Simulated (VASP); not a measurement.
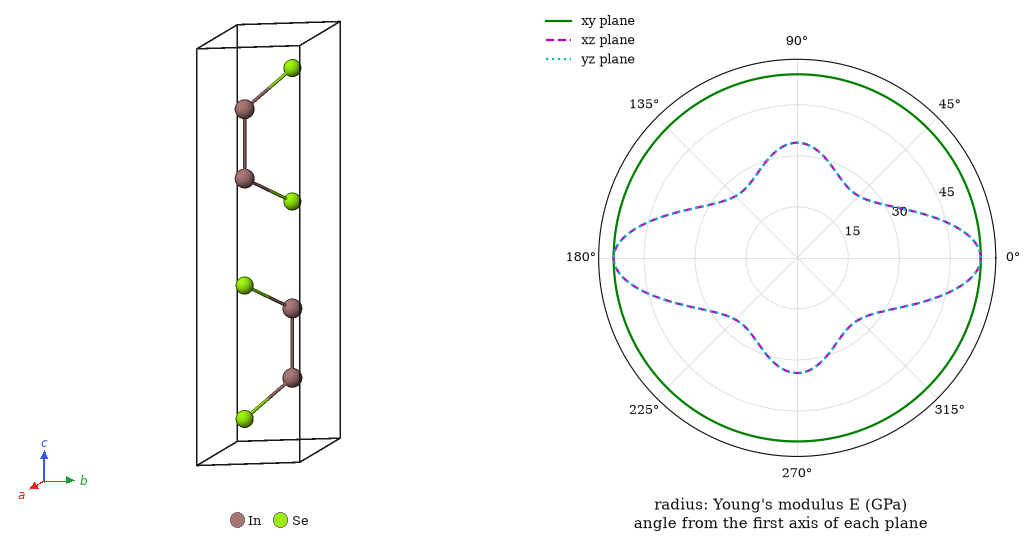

How it was computed, with VASP 6.6.1: plane-wave DFT, no spin polarisation; elastic constants in Voigt order on the axes of the given cell. Level: PBE with D3(BJ).

| setting | value |
| --- | --- |
| k mesh | 9×9×2 |
| occupations | Gaussian |
| smearing width | 0.03 eV |
| potentials | VASP PAW PBE potentials, recommended |
| wave cutoff | 600 eV |
| read at | relaxed cell |

Structure:
```
CELL_PARAMETERS angstrom
4.03252 0.00000 0.00000
-2.01626 3.49227 0.00000
0.00000 0.00000 16.77470
ATOMIC_POSITIONS crystal
In 0.33333 0.66667 0.16674
In 0.66667 0.33333 0.66674
In 0.33333 0.66667 0.33326
In 0.66667 0.33333 0.83326
Se 0.33333 0.66667 0.58991
Se 0.66667 0.33333 0.08991
Se 0.33333 0.66667 0.91009
Se 0.66667 0.33333 0.41009
```

**Figure.** Young's modulus as a function of direction in the xy, xz and yz planes for InSe, space group P6_3/mmc (No. 194). The cell is drawn beside the plot.

The cell shown is the relaxed one, at which the result was read.

Over all directions E runs from 25 to 54 GPa, a ratio of 2.1. E is 54 GPa along x, 54 GPa along y and 34 GPa along z, and 28 GPa along the body diagonal x + y + z. The Hill averages are K = 27 GPa and G = 14 GPa; K/G = 1.89.

Time and hardware: the PBE+D3(BJ) elastic-constant run behind this (8 atoms in its input) took 2.6 h of wall time on 2 MPI ranks of Intel Xeon Platinum 8488C (Sapphire Rapids). The command was `mpirun -np 2 vasp_std > vasp.out`. The host was shared, so the time is rough.
